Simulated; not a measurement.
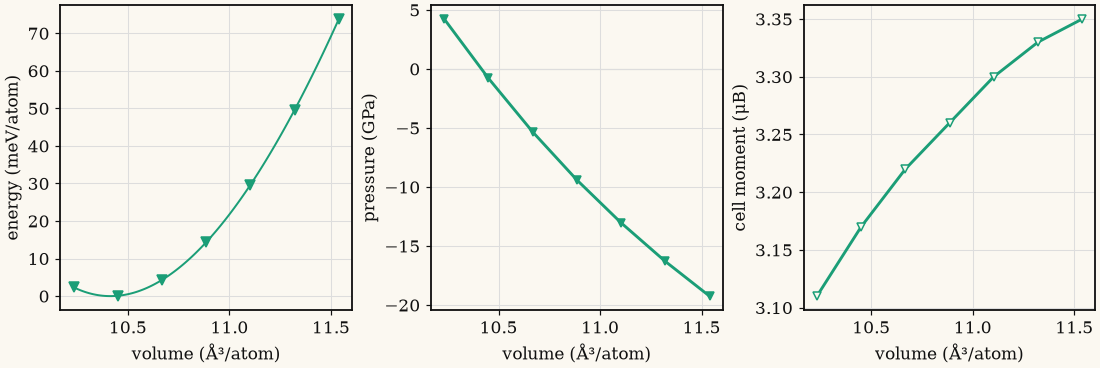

**Figure.** Energy, pressure and cell moment against volume for Co, space group P-3m1 (No. 164).

A third-order Birch–Murnaghan fit gives V0 = 10.41 Å³/atom, B0 = 233 GPa and B′ = 4.2. The energy is 2.37 meV/atom at volume 10.23 Å³/atom and 73.80 meV/atom at 11.54 Å³/atom; the lowest computed point is at volume 10.45 Å³/atom (0.10 meV/atom), in a single well. The pressure falls from 4.23 GPa at volume 10.23 Å³/atom to −19.24 GPa at 11.54 Å³/atom, and changes sign near 10.42 Å³/atom. The cell moment rises from 3.11 μB at volume 10.23 Å³/atom to 3.35 μB at 11.54 Å³/atom.

Computed with an electronic-structure code: all-electron LAPW DFT, collinear spins; energies at scaled volumes of the given cell, shape and fractions fixed, counted from the fit's minimum, third-order Birch-Murnaghan fit. Level: PBEsol, collinear spin.

```
         setting                                   value
          k mesh                                 12×12×7
     occupations                             Fermi–Dirac
  smearing width                                 0.05 eV
      potentials  all electron LAPW, scalar relativistic
program settings              basis error eV/atom 0.0005
```

Cell as given: a = 2.487 Å, b = 2.487 Å, c = 4.063 Å, α = 90.00°, β = 90.00°, γ = 120.00°; 2 atoms.

Limits of the calculation: shape and atomic fractions are frozen while scaling, which makes layered, chain and framework solids too stiff.

Cost: the PBEsol equation of state behind this (2 atoms in its input) needed 2.3 min on 2 threads of Intel Xeon 6975P-C (Granite Rapids). The host was shared with other jobs. The program was a development build.
